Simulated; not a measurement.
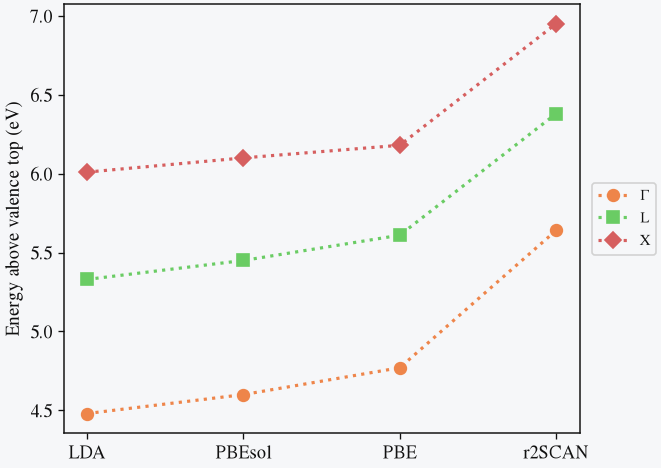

Lowest conduction level at each named k point, counted from the valence-band top at Γ, by several methods on one cell of rocksalt LiBr, space group Fm-3m, 2 atoms in the primitive cell, volume scaled by a factor 1.04; cubic a = 5.574 Å. All runs are without spin-orbit coupling and carry no moments.

Does r2SCAN shift these levels rigidly from PBE?

The shifts are +0.87 eV at Γ, +0.77 eV at L and +0.77 eV at X, and at points that aren't plotted +0.77 eV (K) and +0.80 eV (W): over the named points that both runs hold, a spread of 0.10 eV on a mean of 0.80 eV, so one shift describes them well.

How do the methods rank at Γ?

From low to high: LDA 4.48, PBEsol 4.60, PBE 4.77, r2SCAN 5.64 eV.

Do the methods agree on which of these conduction levels is lowest?

Yes: all put it at Γ.

```
method  program  Γ (eV)  L (eV)  X (eV)
   LDA  unnamed    4.48    5.33    6.01
PBEsol  unnamed    4.60    5.45    6.10
   PBE  unnamed    4.77    5.61    6.18
r2SCAN  unnamed    5.64    6.38    6.95
```

Settings. LDA: built-in PAW, 8×8×8 k mesh, 420 eV cutoff, Fermi-Dirac smearing of 0.05 eV. PBEsol: built-in PAW, 8×8×8 k mesh, 420 eV cutoff, Fermi-Dirac smearing of 0.05 eV. PBE: built-in PAW, 8×8×8 k mesh, 420 eV cutoff, Fermi-Dirac smearing of 0.05 eV. r2SCAN: r2SCAN with D4 dispersion, built-in PAW earlier set, 8×8×8 k mesh, 780 eV cutoff, fixed occupations.

These are four of the 5 methods that were run on this cell. Spin-orbit coupling is left out, which matters for Br. LDA, GGA and most meta-GGA functionals understate gaps. LDA, PBEsol and r2SCAN: the PAW data sets were made with another functional.

Cost: 4 timed runs behind this (inputs of 2 atoms) needed 0.44 to 67 s of wall time each, on 1 to 2 threads of various Arm Neoverse and Intel Xeon processors. Of these: LDA single point, 0.44 s on 2 threads; PBEsol single point, 0.49 s on 2 threads; PBE single point, 1.9 s on one thread. Launch command of the longest: `dft run input.yaml --threads 1 --pin off --max-ram 2560MiB --backend cpu --events-out ev --progress --plain --runs-dir out`. Each time covers all that its run computed. The hosts were shared, and the program was a development build.
